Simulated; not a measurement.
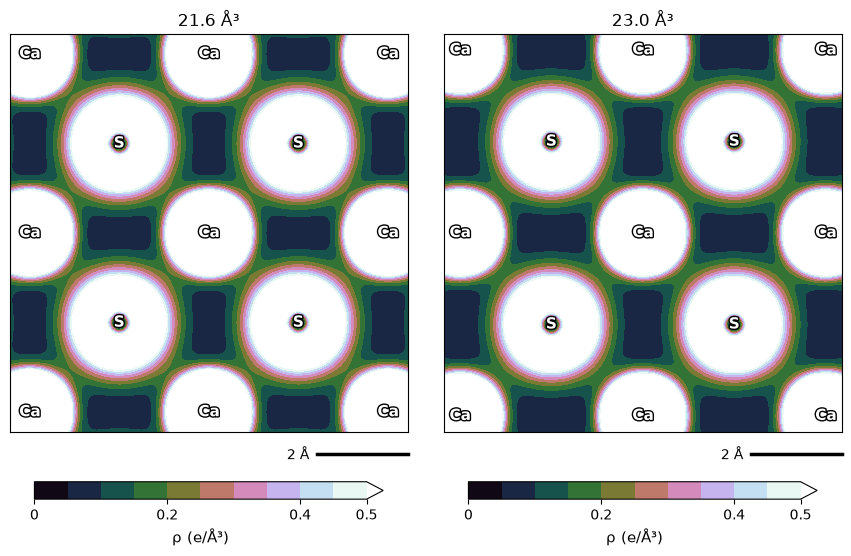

CaS. The valence charge density (pseudo) of cells scaled evenly to different volumes (given per atom above each panel), on the (011) plane of each (indices in the axes of the cell below), at one length scale and on one colour scale.

Computed with Kohn-Sham DFT of a periodic cell, PBE0, built-in PAW.

The largest cell:

```yaml
crystal:
  lattice:
    - [0.00000, 2.84300, 2.84300]
    - [2.84300, 0.00000, 2.84300]
    - [2.84300, 2.84300, 0.00000]
  atoms:
    - { symbol: Ca, position: [0.00000, 0.00000, 0.00000] }
    - { symbol: S, position: [0.50000, 0.50000, 0.50000] }
```

| volume (Å³/atom) | Ca–S contact in the plane (Å) | ρ at its midpoint (e/Å³) | pressure (GPa) | gap on the mesh (eV) | 
| --- | --- | --- | --- | --- |
| 21.60 | 2.785 | 0.219 | 4.7 | 3.93 | 
| 22.52 | 2.824 | ? | ? | ? | 
| 22.98 | 2.843 | 0.199 | 0.3 | 4.10 | 

### Estimate the missing row, and compare with the calculation.

Over the known rows ln ρ falls by 1.65 per Å of Ca–S distance (the line through the two), which gives 0.205 e/Å³ at 2.824 Å; the calculation gives 0.205 e/Å³. For the pressure, a straight line in volume between the neighbouring rows gives 1.8 GPa; the calculation gives 1.6. For the gap on the mesh, a straight line in volume between the neighbouring rows gives 4.04 eV; the calculation gives 4.05.

Time and hardware: 3 timed runs behind this (PBE0 single point; inputs of 2 atoms) took 16 to 21 s of wall time each, on one NVIDIA H100 GPU, with 2 threads of AMD EPYC 7R13 (Zen 3). The hosts were shared with other jobs. The program was a development build.
